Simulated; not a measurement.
# Run report: Si$_{3}$N$_{4}$, geometry relaxation (part 1 of 3)

Si$_{3}$N$_{4}$ (P31c, 28 atoms in the cell), computed with DFT, PBE, plane-wave PAW, default files, scalar-relativistic, no spin polarisation.

The structure derives from an entry of the Crystallography Open Database. It belongs to a series of runs on one base structure; here: ions relaxed at fixed cell.

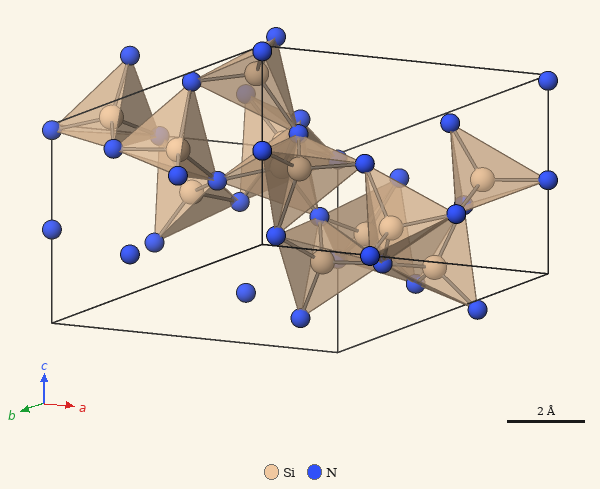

Fig. 1: The structure as given in the input (polyhedral view of the cell of the calculation, seen at an oblique angle; polyhedra are completed across the faces of the cell).

Key numbers

| quantity | value |
| --- | --- |
| outcome | converged |
| space group (tolerance 0.01 Å) | P31c (159) |
| electrons treated | 128 |
| free energy | −13803.5498 eV |
| Fermi energy | 10.307 eV |
| gap on the k-point mesh | 4.69 eV |
| pressure | 4.14 GPa |
| final volume | 293.85 Å³ |
| field gradient V_zz (10²¹ V/m²) | Si 1.55, Si 1.55, Si 1.55, Si 1.55, Si 1.55, Si 1.55, Si 0.88, Si 0.88 (the first 8 of 28 sites) |
| largest force (length of the vector) at the end | 0.010 eV/Å |
| final cell | a = 7.765 Å, b = 7.765 Å, c = 5.628 Å, α = 90.00°, β = 90.00°, γ = 120.00° |
| hardware | 4 threads of Arm Neoverse V2, 24 GiB of memory available, shared host |
| wall time | 53 s (CPU time 3.4 min) |
| peak memory | 1.1 GiB |

The source structure is a doubtful database entry. Warnings of the run: the SCF threshold is looser than advised for the printed stress.

The input
```yaml
crystal:
  lattice:
    - [7.765, 0.0, 0.0]
    - [-3.8825, 6.7246872604, 0.0]
    - [0.0, 0.0, 5.6275]
  atoms:
    - { symbol: Si, position: [0.5106, 0.0815, 0.1904] }
    - { symbol: Si, position: [0.9185, 0.4291, 0.1904] }
    - { symbol: Si, position: [0.5709, 0.4894, 0.1904] }
    - { symbol: Si, position: [0.0815, 0.5106, 0.6904] }
    - { symbol: Si, position: [0.4291, 0.9185, 0.6904] }
    - { symbol: Si, position: [0.4894, 0.5709, 0.6904] }
    - { symbol: Si, position: [0.1658, 0.252, 0.9832] }
    - { symbol: Si, position: [0.748, 0.9138, 0.9832] }
    - { symbol: Si, position: [0.0862, 0.8342, 0.9832] }
    - { symbol: Si, position: [0.252, 0.1658, 0.4832] }
    - { symbol: Si, position: [0.9138, 0.748, 0.4832] }
    - { symbol: Si, position: [0.8342, 0.0862, 0.4832] }
    - { symbol: "N", position: [0.0, 0.0, 0.971] }
    - { symbol: "N", position: [0.0, 0.0, 0.471] }
    - { symbol: "N", position: [0.3333333333, 0.6666666667, 0.634] }
    - { symbol: "N", position: [0.6666666667, 0.3333333333, 0.134] }
    - { symbol: "N", position: [0.3488, 0.9617, 0.978] }
    - { symbol: "N", position: [0.0383, 0.3871, 0.978] }
    - { symbol: "N", position: [0.6129, 0.6512, 0.978] }
    - { symbol: "N", position: [0.9617, 0.3488, 0.478] }
    - { symbol: "N", position: [0.3871, 0.0383, 0.478] }
    - { symbol: "N", position: [0.6512, 0.6129, 0.478] }
    - { symbol: "N", position: [0.3092, 0.3546, 0.23] }
    - { symbol: "N", position: [0.6454, 0.9546, 0.23] }
    - { symbol: "N", position: [0.0454, 0.6908, 0.23] }
    - { symbol: "N", position: [0.3546, 0.3092, 0.73] }
    - { symbol: "N", position: [0.9546, 0.6454, 0.73] }
    - { symbol: "N", position: [0.6908, 0.0454, 0.73] }
kpoints:
  mp_grid: { grid: [4, 4, 5] }
scf:
  occupations: { method: fermi_dirac, width: 0.01 }
hamiltonian:
  xc: pbe
  pseudopotentials: { kind: paw }
output:
  forces: true
  stress: true
  populations: true
  efg:
    quadrupole_moments_barn: { "N": 0.02044 }
    contact_densities: true
  write_density: true
  write_potential: true
  elf: true
  volumetric_format: npy
relax:
  f_tol: 0.02
  max_steps: 60
```

Launched with:
```bash
dft run input.yaml --threads 4 --pin off --max-ram 8192MiB --backend cpu --events-out ev --progress --plain --runs-dir out
```

What the program printed
```
Warning: output.stress: scf.convergence.dr2_threshold = 1e-7 eV (the SCF's general default) is looser than the 2.8e-9 eV advised for a printed stress (1e-10 eV for each atom of the cell: 28). What an SCF threshold leaves in a stress goes as its square root, and in the free energy as the threshold itself, and one threshold admits the most on a small cell: of the crystals measured, under no hybrid functional and no lock of the moments, on runs that ended without the residual-converged pass, on stresses that held no estimate of that error, the worst erred by over 100 MPa in a component at 1e-7 eV an atom and by under 5 at 1e-10. Every solve of this run answers to scf.convergence.dr2_threshold, and the tensor of one is reported: a single SCF on the reported geometry and on this run's grids (its basis.xc_grid and basis.ecutrho_ratio typed), with scf.convergence.dr2_threshold at 2.8e-9 eV or tighter, prints it and tightens no other solve. Else set scf.convergence.dr2_threshold to 2.8e-9 eV or tighter. The threshold is an SCF's pass mark: one that does not reach it within its budget of iterations ends unconverged, or closes short of it on a stop that the run arms, and scf.convergence.dr2_threshold's page says what that costs each kind of run
Engine: dft, aarch64-unknown-linux-gnu
Pseudopotentials: kind: paw
Pseudopotential: Si, paw, valence charge 4, recommended cutoff 420 eV (normal), Si.paw
Pseudopotential: N, paw, valence charge 5, recommended cutoff 420 eV (normal), N.paw
Functional definition: PBE
  parameter kappa = 0.804
  parameter beta = 0.06672455060314922
  exchange = pbe_x(kappa = kappa, mu = beta*pi^2/3)
  correlation = pbe_c(beta = beta)
Crystal: 28 atoms, lattice volume = 293.852 Å³
Basis set: ecut = 420 eV, 5689 PW (Γ), exchange–correlation on 108×108×80 points (8 copies of the dense FFT grid, shifted against one another)
Bands: 92, of which v1, the nominal top of the filled ones, is band 64 counted from 1 (63 counted from 0)
Symmetry: 6 space group operations
Space group: P31c (ITA 159), of the structure as read, at distance tolerance 6.6e-5 Å
k-points: 14 of 80 (time reversal used)
Non-local potential: Si, projectors of the file, l = 0: 2, l = 1: 2, l = 2: 2
Non-local potential: N, projectors of the file, l = 0: 2, l = 1: 2, l = 2: 1
PAW form: soft (Blöchl's): semilocal exchange-correlation on the pseudo side does not see the compensation charge
PAW one-centre angular grid: Si, 110 points (default); XC on 64 Gauss nodes
PAW one-centre angular grid: N, 110 points (default); XC on 64 Gauss nodes
Initial density: superposition of atomic densities (neutral atoms: chi_scale 0, normalization atom), corrected by the library's trained network
Initial wavefunctions: pseudopotential atomic-orbital guess
Functional: x = pbe(κ = 0.804, μ = 0.2195149727645171), c = pbe(β = 0.06672455060314922)
SCF iter   1: F=—  HF=-13798.059368 eV  |F-HF|=—  |Δ(HF+E_count)|=         —  Δρ=2.66e-3  dr2=1.44e-2  ethr=1.77e-3  ⟨swp⟩=6.5  Hψ=6071  notcnv=0  defer=183
preconditioner: auto → Resta (q_TF=auto, 2.375 Å⁻¹)  ε∞=4.2  [insulator: Δε(μ)=4.157 eV  Ē_g=13.766 eV  σ=0.010 eV  W_gap=1.00  n_scr=58 (ndim 8)  ℏωp=24.5 eV  f_vac=0.022  D(μ)=0.00/eV (n_scr^D=0)  ε∞_Penn≈4.2]
SCF iter   2: F=—  HF=-13798.062202 eV  |F-HF|=—  |Δ(HF+E_count)|=   2.83e-3  Δρ=1.38e-3  dr2=3.68e-3  ethr=1.12e-5  ⟨swp⟩=2.9  Hψ=2414  notcnv=0  defer=306
SCF iter   3: F=—  HF=-13798.063879 eV  |F-HF|=—  |Δ(HF+E_count)|=   1.68e-3  Δρ=4.46e-4  dr2=5.70e-4  ethr=2.88e-6  ⟨swp⟩=2.1  Hψ=1666  notcnv=0  defer=306
SCF iter   4: F=—  HF=-13798.063929 eV  |F-HF|=—  |Δ(HF+E_count)|=   5.05e-5  Δρ=1.15e-4  dr2=3.99e-5  ethr=4.46e-7  ⟨swp⟩=2.0  Hψ=1733  notcnv=0  defer=306
iter 5 did not close the SCF: its close was put off for the readings that it lacked (scf_convergence_deferred on its scf_iter line)
SCF iter   5: F=-13798.063952 eV  HF=-13798.063947 eV  |F-HF|=4.34e-6  |Δ(HF+E_count)|=   1.78e-5  Δρ=4.09e-5  dr2=5.50e-6  ethr=3.12e-8  ⟨swp⟩=2.1  Hψ=1706  notcnv=0  defer=306
SCF iter   6: F=-13798.063953 eV  HF=-13798.063952 eV  |F-HF|=5.31e-8  |Δ(HF+E_count)|=   5.27e-6  Δρ=1.42e-5  dr2=6.16e-7  ethr=4.30e-9  ⟨swp⟩=8.3  Hψ=8923  notcnv=0
SCF 1 converged in 6 iterations: F = -13798.063953 eV  dr2 = 6.16e-7
  greatest PAW one-centre occupation: 0.798 electrons in one spin orbital (limit 2), on the N atom at site 25 (counted from 0), in its partial waves of l = 0
relax step   1: F+E_penalty+E_count = -13798.06395252 eV  Δ(F+E_penalty+E_count) = +0.000e0 eV  max|allowed force component| = 3.712e0 eV/Å  Δτ_max = 0.0000 Å  (6 SCF iters, dr2 threshold 1.00e-5 eV, accepted)
Initial density: handed on by an earlier stage of this run
Initial wavefunctions: those handed on with the density
iter 1 solved again at ethr=9.02e-4 eV; its pass at ethr=3.10e-3 eV (dr2=1.15e0 eV) is discarded
SCF iter   1: F=—  HF=-13802.272666 eV  |F-HF|=—  |Δ(HF+E_count)|=         —  Δρ=2.00e-2  dr2=1.16e0  ethr=9.02e-4  ⟨swp⟩=1.0  Hψ=5317  notcnv=0  defer=268
preconditioner: auto → Resta (q_TF=auto, 2.375 Å⁻¹)  ε∞=4.0  [insulator: Δε(μ)=4.609 eV  Ē_g=14.133 eV  σ=0.010 eV  W_gap=1.00  n_scr=58 (ndim 8)  ℏωp=24.5 eV  f_vac=0.027  D(μ)=0.00/eV (n_scr^D=0)  ε∞_Penn≈4.0]
SCF iter   2: F=—  HF=-13801.926967 eV  |F-HF|=—  |Δ(HF+E_count)|=   3.46e-1  Δρ=8.49e-3  dr2=2.35e-1  ethr=9.02e-4  ⟨swp⟩=2.4  Hψ=1689  notcnv=0  defer=268
SCF iter   3: F=—  HF=-13801.851841 eV  |F-HF|=—  |Δ(HF+E_count)|=   7.51e-2  Δρ=2.82e-3  dr2=2.02e-2  ethr=1.84e-4  ⟨swp⟩=2.9  Hψ=1771  notcnv=0  defer=305
SCF iter   4: F=—  HF=-13801.846714 eV  |F-HF|=—  |Δ(HF+E_count)|=   5.13e-3  Δρ=6.72e-4  dr2=1.00e-3  ethr=1.58e-5  ⟨swp⟩=3.0  Hψ=2056  notcnv=0  defer=310
SCF iter   5: F=—  HF=-13801.846775 eV  |F-HF|=—  |Δ(HF+E_count)|=   6.11e-5  Δρ=2.16e-4  dr2=1.15e-4  ethr=7.83e-7  ⟨swp⟩=2.0  Hψ=1767  notcnv=0  defer=310
SCF iter   6: F=-13801.846791 eV  HF=-13801.846782 eV  |F-HF|=8.42e-6  |Δ(HF+E_count)|=   6.77e-6  Δρ=6.15e-5  dr2=1.10e-5  ethr=7.81e-8  ⟨swp⟩=9.1  Hψ=9695  notcnv=0
SCF 2 converged in 6 iterations: F = -13801.846791 eV  dr2 = 1.10e-5
  greatest PAW one-centre occupation: 0.793 electrons in one spin orbital (limit 2), on the N atom at site 13 (counted from 0), in its partial waves of l = 0
relax step   2: F+E_penalty+E_count = -13801.84679066 eV  Δ(F+E_penalty+E_count) = -3.783e0 eV  max|allowed force component| = 2.137e0 eV/Å  Δτ_max = 0.1554 Å  (6 SCF iters, dr2 threshold 1.00e-4 eV, accepted)
iter 1 solved again at ethr=1.04e-3 eV; its pass at ethr=3.10e-3 eV (dr2=1.33e0 eV) is discarded
SCF iter   1: F=—  HF=-13803.998631 eV  |F-HF|=—  |Δ(HF+E_count)|=         —  Δρ=2.09e-2  dr2=1.34e0  ethr=1.04e-3  ⟨swp⟩=1.0  Hψ=5706  notcnv=0  defer=233
preconditioner: auto → Resta (q_TF=auto, 2.375 Å⁻¹)  ε∞=3.9  [insulator: Δε(μ)=4.718 eV  Ē_g=14.346 eV  σ=0.010 eV  W_gap=1.00  n_scr=58 (ndim 8)  ℏωp=24.5 eV  f_vac=0.030  D(μ)=0.00/eV (n_scr^D=0)  ε∞_Penn≈3.9]
SCF iter   2: F=—  HF=-13803.599103 eV  |F-HF|=—  |Δ(HF+E_count)|=   4.00e-1  Δρ=9.06e-3  dr2=2.73e-1  ethr=1.04e-3  ⟨swp⟩=2.7  Hψ=1814  notcnv=0  defer=233
SCF iter   3: F=—  HF=-13803.507177 eV  |F-HF|=—  |Δ(HF+E_count)|=   9.19e-2  Δρ=3.07e-3  dr2=2.47e-2  ethr=2.13e-4  ⟨swp⟩=3.0  Hψ=1830  notcnv=0  defer=301
SCF iter   4: F=—  HF=-13803.501407 eV  |F-HF|=—  |Δ(HF+E_count)|=   5.77e-3  Δρ=7.96e-4  dr2=1.62e-3  ethr=1.93e-5  ⟨swp⟩=2.6  Hψ=2085  notcnv=0  defer=302
SCF iter   5: F=—  HF=-13803.501533 eV  |F-HF|=—  |Δ(HF+E_count)|=   1.26e-4  Δρ=2.46e-4  dr2=1.58e-4  ethr=1.27e-6  ⟨swp⟩=2.0  Hψ=1713  notcnv=0  defer=302
SCF iter   6: F=-13803.501556 eV  HF=-13803.501546 eV  |F-HF|=1.01e-5  |Δ(HF+E_count)|=   1.32e-5  Δρ=7.63e-5  dr2=1.66e-5  ethr=7.81e-8  ⟨swp⟩=9.1  Hψ=9931  notcnv=0
SCF 3 converged in 6 iterations: F = -13803.501556 eV  dr2 = 1.66e-5
  greatest PAW one-centre occupation: 0.793 electrons in one spin orbital (limit 2), on the N atom at site 15 (counted from 0), in its partial waves of l = 0
relax step   3: F+E_penalty+E_count = -13803.50155621 eV  Δ(F+E_penalty+E_count) = -1.655e0 eV  max|allowed force component| = 4.603e-1 eV/Å  Δτ_max = 0.1683 Å  (6 SCF iters, dr2 threshold 1.00e-4 eV, accepted)
SCF iter   1: F=—  HF=-13803.568911 eV  |F-HF|=—  |Δ(HF+E_count)|=         —  Δρ=4.89e-3  dr2=6.13e-2  ethr=7.61e-4  ⟨swp⟩=4.1  Hψ=2963  notcnv=0  defer=300
preconditioner: auto → Resta (q_TF=auto, 2.375 Å⁻¹)  ε∞=3.9  [insulator: Δε(μ)=4.705 eV  Ē_g=14.321 eV  σ=0.010 eV  W_gap=1.00  n_scr=58 (ndim 8)  ℏωp=24.5 eV  f_vac=0.030  D(μ)=0.00/eV (n_scr^D=0)  ε∞_Penn≈3.9]
SCF iter   2: F=—  HF=-13803.552238 eV  |F-HF|=—  |Δ(HF+E_count)|=   1.67e-2  Δρ=2.50e-3  dr2=1.60e-2  ethr=4.79e-5  ⟨swp⟩=2.3  Hψ=1781  notcnv=0  defer=300
SCF iter   3: F=—  HF=-13803.547223 eV  |F-HF|=—  |Δ(HF+E_count)|=   5.01e-3  Δρ=6.99e-4  dr2=1.09e-3  ethr=1.25e-5  ⟨swp⟩=2.9  Hψ=1974  notcnv=0  defer=300
SCF iter   4: F=—  HF=-13803.547012 eV  |F-HF|=—  |Δ(HF+E_count)|=   2.11e-4  Δρ=1.85e-4  dr2=7.23e-5  ethr=8.55e-7  ⟨swp⟩=2.0  Hψ=1845  notcnv=0  defer=300
SCF iter   5: F=-13803.547027 eV  HF=-13803.547027 eV  |F-HF|=2.73e-7  |Δ(HF+E_count)|=   1.50e-5  Δρ=3.57e-5  dr2=4.32e-6  ethr=1.03e-8  ⟨swp⟩=11.0  Hψ=10587  notcnv=0
SCF 4 converged in 5 iterations: F = -13803.547027 eV  dr2 = 4.32e-6
  greatest PAW one-centre occupation: 0.794 electrons in one spin orbital (limit 2), on the N atom at site 15 (counted from 0), in its partial waves of l = 0
relax step   4: F+E_penalty+E_count = -13803.54702745 eV  Δ(F+E_penalty+E_count) = -4.547e-2 eV  max|allowed force component| = 9.201e-2 eV/Å  Δτ_max = 0.0378 Å  (5 SCF iters, dr2 threshold 1.32e-5 eV, accepted)
SCF iter   1: F=—  HF=-13803.550721 eV  |F-HF|=—  |Δ(HF+E_count)|=         —  Δρ=9.90e-4  dr2=2.63e-3  ethr=2.01e-5  ⟨swp⟩=3.1  Hψ=2688  notcnv=0  defer=300
preconditioner: auto → Resta (q_TF=auto, 2.375 Å⁻¹)  ε∞=3.9  [insulator: Δε(μ)=4.692 eV  Ē_g=14.320 eV  σ=0.010 eV  W_gap=1.00  n_scr=58 (ndim 8)  ℏωp=24.5 eV  f_vac=0.030  D(μ)=0.00/eV (n_scr^D=0)  ε∞_Penn≈3.9]
SCF iter   2: F=—  HF=-13803.550007 eV  |F-HF|=—  |Δ(HF+E_count)|=   7.15e-4  Δρ=4.99e-4  dr2=6.78e-4  ethr=2.06e-6  ⟨swp⟩=2.0  Hψ=2093  notcnv=0  defer=300
SCF iter   3: F=—  HF=-13803.549788 eV  |F-HF|=—  |Δ(HF+E_count)|=   2.19e-4  Δρ=1.44e-4  dr2=4.69e-5  ethr=5.29e-7  ⟨swp⟩=2.0  Hψ=1668  notcnv=0  defer=300
SCF iter   4: F=—  HF=-13803.549766 eV  |F-HF|=—  |Δ(HF+E_count)|=   2.21e-5  Δρ=3.73e-5  dr2=3.24e-6  ethr=3.66e-8  ⟨swp⟩=2.0  Hψ=1835  notcnv=0  defer=300
SCF iter   5: F=-13803.549766 eV  HF=-13803.549766 eV  |F-HF|=1.93e-8  |Δ(HF+E_count)|=   2.44e-7  Δρ=7.45e-6  dr2=1.94e-7  ethr=4.13e-10  ⟨swp⟩=10.0  Hψ=8365  notcnv=0
SCF 5 converged in 5 iterations: F = -13803.549766 eV  dr2 = 1.94e-7
relax step   5: F+E_penalty+E_count = -13803.54976602 eV  Δ(F+E_penalty+E_count) = -2.739e-3 eV  max|allowed force component| = 9.448e-3 eV/Å  Δτ_max = 0.0068 Å  (5 SCF iters, dr2 threshold 5.29e-7 eV, accepted)
iter 1 solved again at ethr=1.38e-10 eV; its pass at ethr=3.10e-3 eV (dr2=1.77e-7 eV) is discarded
SCF iter   1: F=—  HF=-13803.549646 eV  |F-HF|=—  |Δ(HF+E_count)|=         —  Δρ=7.80e-6  dr2=1.79e-7  ethr=1.38e-10  ⟨swp⟩=1.0  Hψ=3080  notcnv=0  defer=300
preconditioner: auto → Resta (q_TF=auto, 2.375 Å⁻¹)  ε∞=3.9  [insulator: Δε(μ)=4.691 eV  Ē_g=14.319 eV  σ=0.010 eV  W_gap=1.00  n_scr=58 (ndim 8)  ℏωp=24.5 eV  f_vac=0.030  D(μ)=0.00/eV (n_scr^D=0)  ε∞_Penn≈3.9]
SCF iter   2: F=—  HF=-13803.549766 eV  |F-HF|=—  |Δ(HF+E_count)|=   1.20e-4  Δρ=3.75e-6  dr2=6.23e-8  ethr=7.81e-11  ⟨swp⟩=7.1  Hψ=8152  notcnv=0
SCF iter   3: F=-13803.549766 eV  HF=-13803.549766 eV  |F-HF|=6.25e-9  |Δ(HF+E_count)|=   2.67e-8  Δρ=1.90e-6  dr2=1.29e-8  ethr=4.86e-11  ⟨swp⟩=7.0  Hψ=7686  notcnv=0
SCF 6 converged in 3 iterations: F = -13803.549766 eV  dr2 = 1.29e-8
relax step   6: F+E_penalty+E_count = -13803.54976609 eV  Δ(F+E_penalty+E_count) = -6.832e-8 eV  max|allowed force component| = 9.505e-3 eV/Å  Δτ_max = 0.0000 Å  (3 SCF iters, accepted)
```

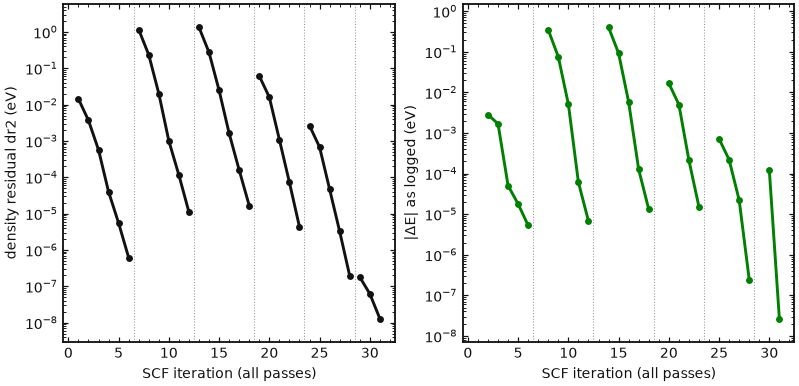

Fig. 2: Convergence of the self-consistent field: density residual dr2 and size of the energy change against the SCF iteration. The dotted lines part the SCF passes of the relaxation: geometry steps, rejected trials and re-solves on a re-selected basis. The 6 passes take 3 to 6 iterations each, 31 in all.

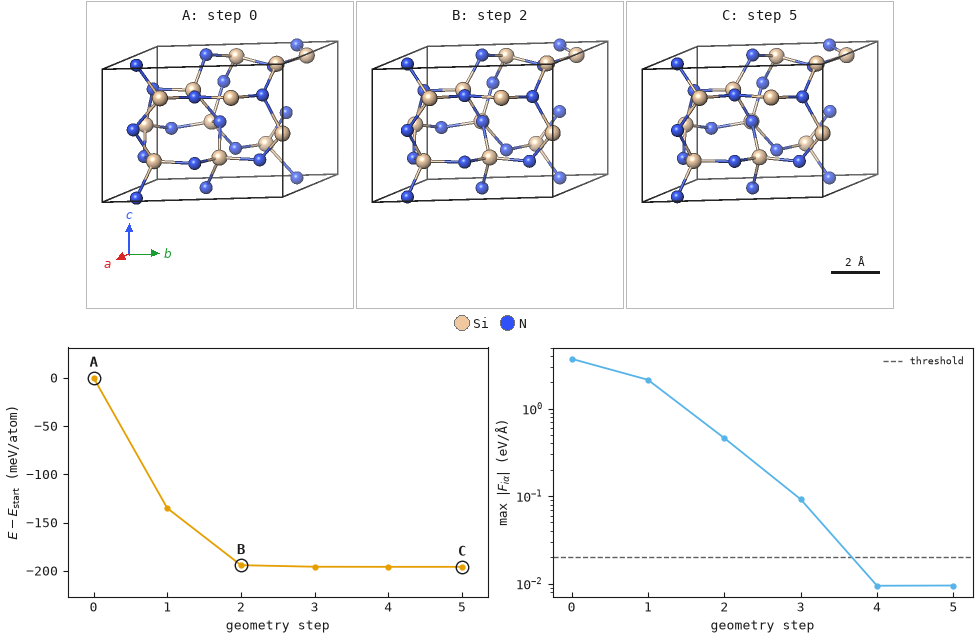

Fig. 3: Frames of the relaxation (ball-and-stick view of the cell of the calculation (origin shifted), seen slightly off an axis) above the curves, on which the letters mark them (the first geometry is step 0 here and step 1 in the log).
